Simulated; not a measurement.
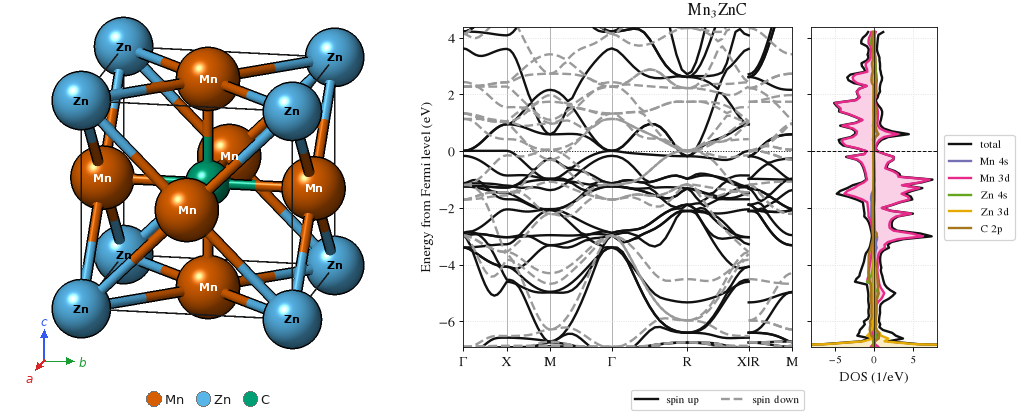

Band structure and density of states, beside the structure. Energies are counted from the Fermi level. The partial curves are projected on Löwdin-orthogonalised atomic shells. Spin-down states are drawn negative.

Calculation on Mn₃ZnC, space group Pm-3m, 5 atoms in the cell.

Method: DFT PBE, scalar-relativistic, plane waves, PAW, spin-polarised, 10×10×10 k mesh, 420 eV cutoff.

Q: Does this material conduct, going by its bands?

A: A metal: bands cross the Fermi level along this path.

Q: Which levels at M lie nearest to the Fermi level?

A: At M the nearest levels lie 0.26 eV below and 0.05 eV above the Fermi level.

Q: Is the cell magnetic? Give the net moment.

A: The two spin channels differ: the cell has a net moment of 7.0 μB, with spin up in the majority.

Q: Where is the centre of the Mn 3d band?

A: Over the range shown, the centre of the Mn 3d weight lies 0.8 eV below the Fermi level, and about 60 % of the shell is filled. The centres of the two spins are 2.0 eV apart (the exchange splitting).

Run time: the run behind this (5 atoms in its input, 2 SCF iterations) took 1.9 min of wall time on one thread (processor not recorded). The program was a development build.
